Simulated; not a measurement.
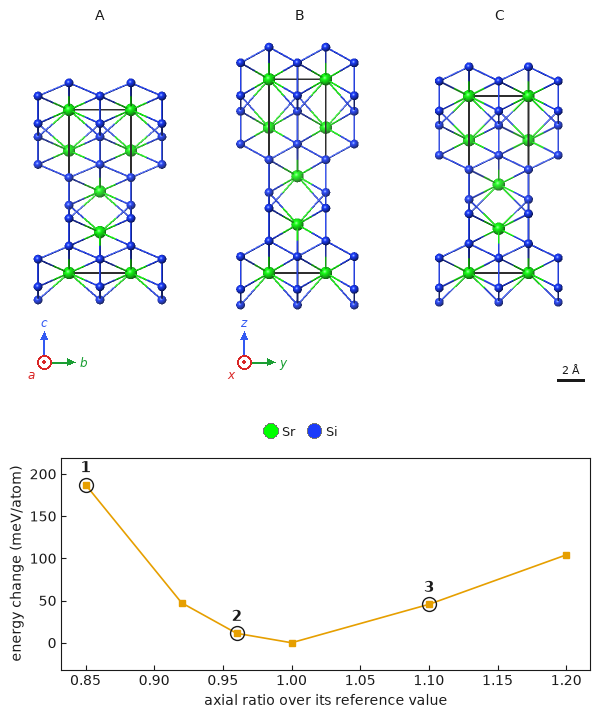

Energy scan for solid SrSi₂ (I4_1/amd), in which the ratio of the cell's length along z to its lengths across, counted as 1 for the reference, is changed at fixed volume (a c/a path), with the atoms kept at their fractional coordinates. x, y and z are the Cartesian axes of the input. The frames are shuffled; the numbered points of the plot belong to them. Style: ball-and-stick. Shown: the conventional cell (2 times the calculation's cell), repeated 1 × 1 × 1 with one cell outlined, along the a axis. Lengths and directions refer to the drawn axes.

Level of theory: DFT PBE, scalar-relativistic, plane waves, PAW. Settings: plane-wave cutoff 420 eV; k-point mesh 16 × 16 × 16; occupations gaussian; smearing width 0.15 eV; no spin polarisation. Energies (free energies at the smearing named) are counted from the relaxed crystal.

**Which frame belongs to which numbered point?**

Point 1 is frame A (the relative ratio 0.85, 187.3 meV/atom); 2 is frame C (the relative ratio 0.96, 11.2 meV/atom); 3 is frame B (the relative ratio 1.10, 45.5 meV/atom). The lowest computed point lies at the relative ratio 1.00 (0.0 meV/atom). At the ends of the scan the energy is 187.3 meV/atom (0.85) and 104.1 meV/atom (1.20). The distortion keeps the space group I4_1/amd. At the relative ratio 1.20 the cell of the drawing goes a 4.463 → 4.200 Å, b 4.463 → 4.200 Å, c 13.832 → 15.620 Å.

Time and hardware: 6 of the runs behind this (PBE single point; inputs of 6 atoms) took 65 to 97 s of wall time each (median 78 s), on one thread of Arm Neoverse V1. Launch command: `dft run input.yaml --threads 1 --pin off --max-ram 2560MiB --backend cpu --events-out ev --progress --plain --runs-dir out`. The hosts were shared with other jobs. The program was a development build.
